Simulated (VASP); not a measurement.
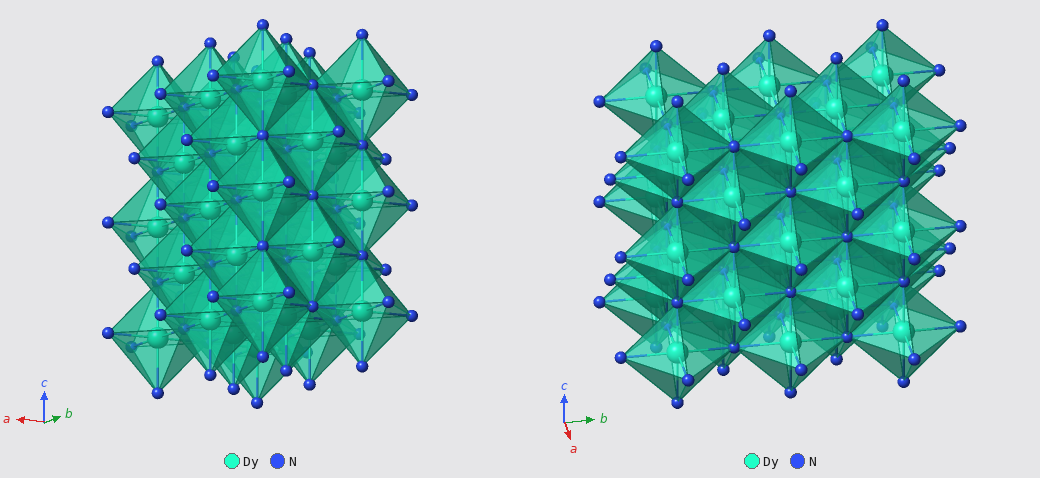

Polyhedra are drawn about Dy (bonds: Dy–N below 2.7 Å); other atoms are plain spheres. Two views of the same piece.

The compound is DyN (space group Fm-3m, No. 225), taken as coordinates from a relaxation with VASP, VASP Kohn-Sham DFT of a periodic cell, PBEsol with rVV10, VASP PAW PBE potentials, recommended.

**What figure surrounds each Dy atom, and what does it share with the other drawn polyhedra?**

Dy: DyN6 octahedron, sharing corners with six neighbours and edges with twelve neighbours.

**What is the connectivity of the polyhedra: isolated, groups, chains, layers or framework?**

They form a three-dimensional framework of corner- and edge-sharing octahedra.

**How far apart are the centres of linked polyhedra?**

Centre to centre across a shared corner: 4.81 Å; across a shared edge: 3.40 Å.

Cost: the VASP run behind this (2 atoms in its input) needed 18 min (wall time) on one MPI rank of Intel Xeon Platinum 8259CL (Skylake/Cascade Lake). The command was `mpirun -np 1 vasp_std > vasp.out`. The host was shared with other jobs.
